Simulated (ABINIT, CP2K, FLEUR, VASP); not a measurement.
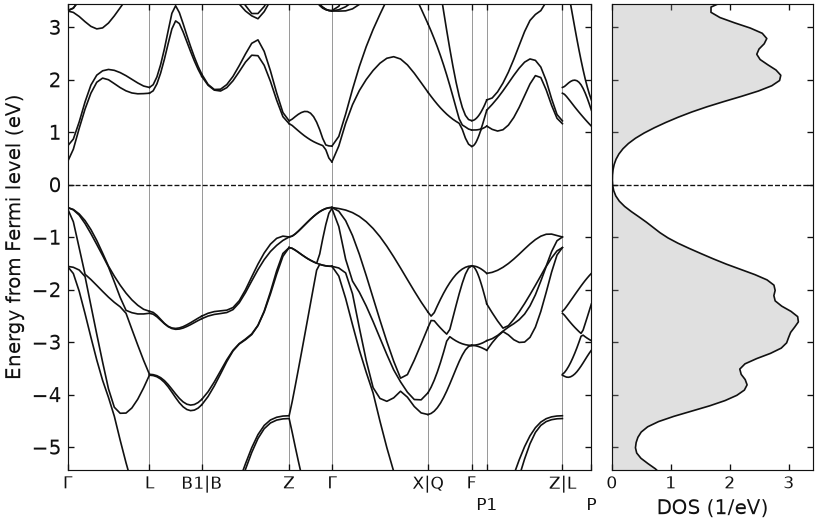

Band structure and density of states. Energies are counted from the Fermi level, put mid-gap where there is a gap. The DOS curve is built from the levels of the k mesh with Gaussians 0.55 eV wide, which also blur the band edges; ripples of that width can come from the mesh.

### Which of these calculations gave it?
A. bcc Mo, space group Im-3m (No. 229), 1 atom in the primitive cell (cubic a = 3.168 Å); LDA
B. Ga2AsP, space group R3m, 4 atoms in the primitive cell (a = 3.960 Å, c = 19.402 Å (hexagonal axes)); PBEsol
C. bcc Sb, space group Im-3m, 1 atom in the primitive cell (cubic a = 3.743 Å); PBEsol+SOC
D. InBi, space group P4/nmm, 4 atoms in the cell (a = 4.959 Å, c = 4.840 Å (tetragonal axes)); r2SCAN

B. The material is gapped. The gap along this path is 0.87 eV and direct: both edges lie at Γ. Two bands meet at the valence-band top at Γ: it is doubly degenerate (spin aside). The next level lies only 0.02 eV lower. The top valence band spans 2.3 eV and the lowest conduction band 2.7 eV. A rhombohedral lattice: the path Γ–L–B1|B–Z–Γ–X|Q–F–P1–Z|L–P runs through the special points of its Brillouin zone.

Method: PBEsol, VASP PAW PBE potentials, release 64 (Ga_d, P, As), no spin polarisation, no spin-orbit coupling, 7×7×7 k mesh, 520 eV cutoff (VASP).

The PAW data sets were made with another functional. Spin-orbit coupling is left out, which matters for As. LDA, GGA and most meta-GGA functionals understate gaps. The cell was built from a pattern and not relaxed, so its bond lengths can be off. In reduced coordinates of the cell that was run, L is (0, −0.5, 0), B1 is (0.375, −0.312, 0.188), B is (0.312, −0.312, 0.5), Z is (0, 0, 0.5), X is (0.344, −0.344, 0), Q is (0.344, −0.312, 0.344), F is (0.5, 0, 0.5), P1 is (0.469, 0, 0.656) and P is (0, −0.469, 0.344).

Wall time: LDA band structure in ABINIT, 27 s on one thread. Time covers all that its run computed. The hosts were shared with other jobs.
